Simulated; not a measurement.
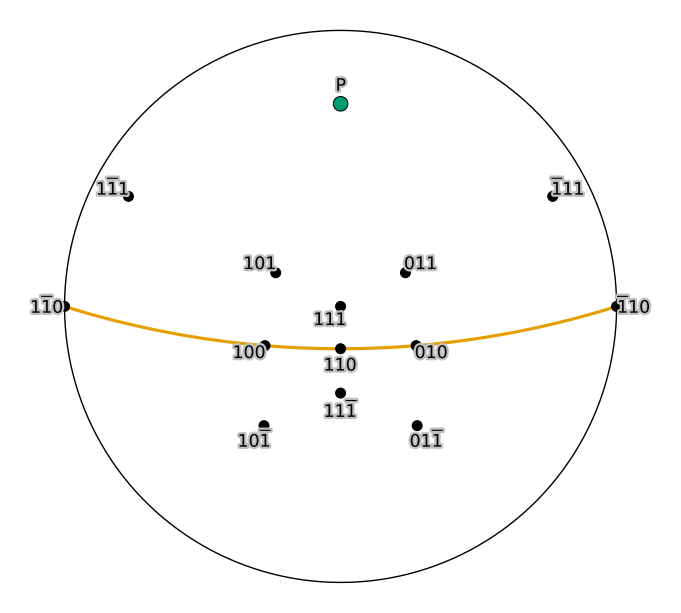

For CuH, the end point of a relaxation with DFT PBEsol, scalar-relativistic, plane waves, PAW: stereographic projection of plane normals (upper hemisphere) centred on (1 1 1). Symmetry computed with spglib at a tolerance of 0.002 Å; standard conventional cell.

a = 2.816 Å, b = 2.816 Å, c = 4.484 Å, α = 90.00°, β = 90.00°, γ = 120.00°.

Index the pole marked P.

Answer. P is (0 0 1), in four indices (0 0 0 1), 72.6° from the centre.

Which zone does the coloured great circle trace?

Answer. The zone [0 0 1]: its poles satisfy l = 0.

What is the angle between the normals of (1 1 0) and (0 1 0), and what are their d_hkl = 1/|g|?

Answer. 30.0°; d = 1.408 Å and 2.438 Å.

Run time: the PBEsol cell relaxation behind this (4 atoms in its input) needed 7.2 s on 4 threads of Arm Neoverse V1, with a peak memory of 0.39 GiB. The host was shared, so the time is rough. The program was a development build.
